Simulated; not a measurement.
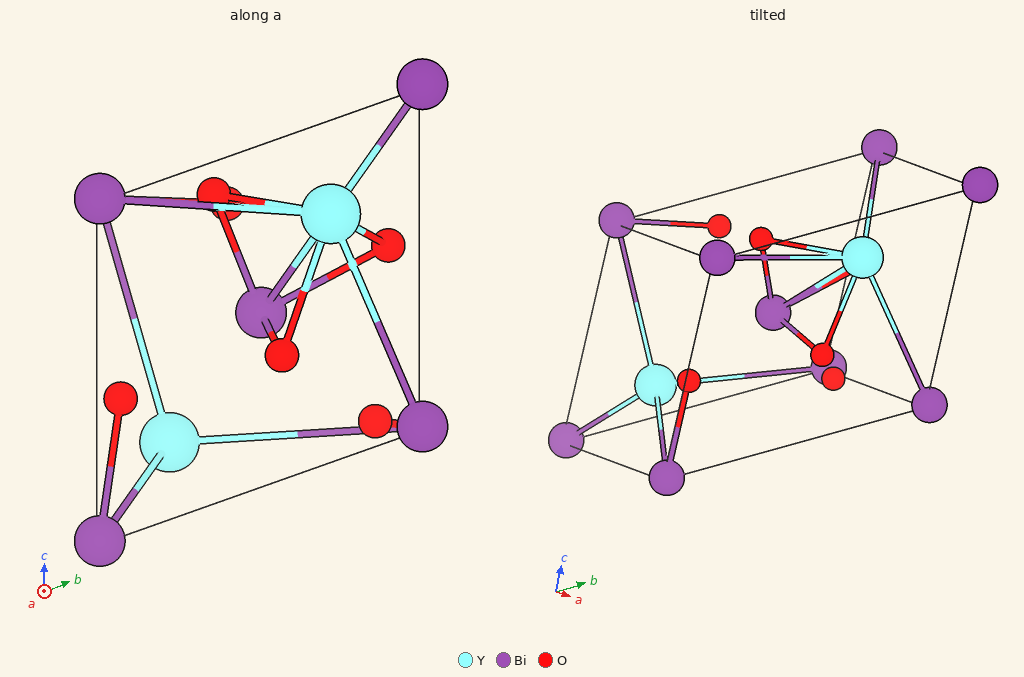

Drawn in the ball-and-stick manner and seen along the a axis and slightly off an axis. The frame is the simulation cell; atoms at its boundary are shown with their periodic copies.

Input
```yaml
crystal:
  lattice:
    - [3.0114635839, 1.7386693108, 4.9334050634]
    - [-3.0114635839, 1.7386693108, 4.9334050634]
    - [0.0, -3.4773386217, 4.9334050634]
  atoms:
    - { symbol: "Y", position: [0.2260875155, 0.2260875155, 0.2260875155] }
    - { symbol: "Y", position: [0.7260875155, 0.7260875155, 0.7260875155] }
    - { symbol: Bi, position: [0.0099730866, 0.0099730866, 0.0099730866] }
    - { symbol: Bi, position: [0.5099730866, 0.5099730866, 0.5099730866] }
    - { symbol: O, position: [0.4041860376, 0.8636041852, 0.0745601749] }
    - { symbol: O, position: [0.3636041852, 0.9041860376, 0.5745601749] }
    - { symbol: O, position: [0.9041860376, 0.5745601749, 0.3636041852] }
    - { symbol: O, position: [0.8636041852, 0.0745601749, 0.4041860376] }
    - { symbol: O, position: [0.0745601749, 0.4041860376, 0.8636041852] }
    - { symbol: O, position: [0.5745601749, 0.3636041852, 0.9041860376] }
kpoints:
  mp_grid: { grid: [6, 6, 6] }
  band_path:
    path:
      - [0.0, 0.0, 0.0]
      - [-0.5, -0.5, -0.5]
      - [-0.5, -0.2494702569, -0.7505297431]
      - [-0.2494702569, 0.2494702569, -0.5]
      - [0.0, 0.0, -0.5]
      - [0.0, 0.3747351284, -0.3747351284]
      - [-0.3747351284, 0.0, -0.6252648716]
      - [-0.5, 0.0, -0.5]
    npoints: 1
hamiltonian:
  xc: r2scan
  dispersion: rvv10
scf:
  occupations: { method: fermi_dirac, width: 0.03 }
  n_extra_bands: 6
output:
  forces: true
  stress: true
  eigenvalues: true
```
Run as:
```sh
dft run input.yaml --threads 4 --pin off --max-ram 4608MiB --backend cpu --events-out ev --progress --plain --runs-dir out
```

The calculation: DFT, r2SCAN+rVV10, plane waves, PAW, with wavefunction cutoff 500 eV, k-points on a 6×6×6 grid, Fermi-Dirac smearing of 0.03 eV, no spin polarisation.

### What is the band gap, if any?

An insulator at this level, with a gap of 3.51 eV, indirect; the smallest direct gap is 3.75 eV.

### Would the cell expand or shrink if it could?

The computed pressure is 0.0 GPa, close to zero.

The model was built from a structure listed in the Materials Project. Earlier steps of the study may have refined or changed the cell and positions. A calculation with the program used it as input.

Cost: the r2SCAN+rVV10 single point behind this (10 atoms in its input) took 19 s on 4 threads of Arm Neoverse V2, with a peak memory of 1 GiB. The host was shared, and the program was a development build.
